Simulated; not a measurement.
Consider SiC.

```
CELL_PARAMETERS angstrom
4.19697 0.00000 0.00000
0.00000 0.00000 -4.19697
0.00000 4.19697 0.00000
ATOMIC_POSITIONS crystal
Si 0.50000 0.50000 0.00000
Si 0.00000 0.50000 0.50000
Si 0.00000 0.00000 0.00000
Si 0.50000 0.00000 0.50000
C 0.75000 0.75000 0.25000
C 0.25000 0.75000 0.75000
C 0.25000 0.25000 0.25000
C 0.75000 0.25000 0.75000
```

Space group F-43m; computed pressure about 35 GPa in this cell.

Method: DFT PBE, scalar-relativistic, plane waves, PAW.

> What will maps of the valence pseudo-density and electron localisation function show?

Si–C (1.82 Å): ρ at the midpoint is about 0.98 e/Å³; the ELF peaks at about 0.90 between the atoms; a shared electron pair.

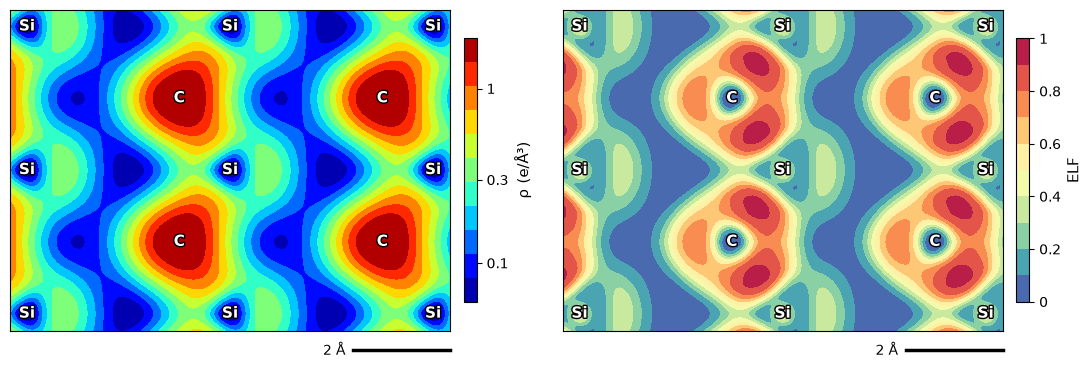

Computed valence pseudo-density and electron localisation function on the (011) plane of the conventional cell, in this order. 

The density is the valence pseudo-density of a PAW calculation; it isn't the true density close to the nuclei.

The PBE single point behind this (2 atoms in its input) took 1.1 s of wall time on one thread of Intel Xeon 6975P-C (Granite Rapids), with a peak memory of 0.34 GiB. The host was shared with other jobs. The program was a development build.
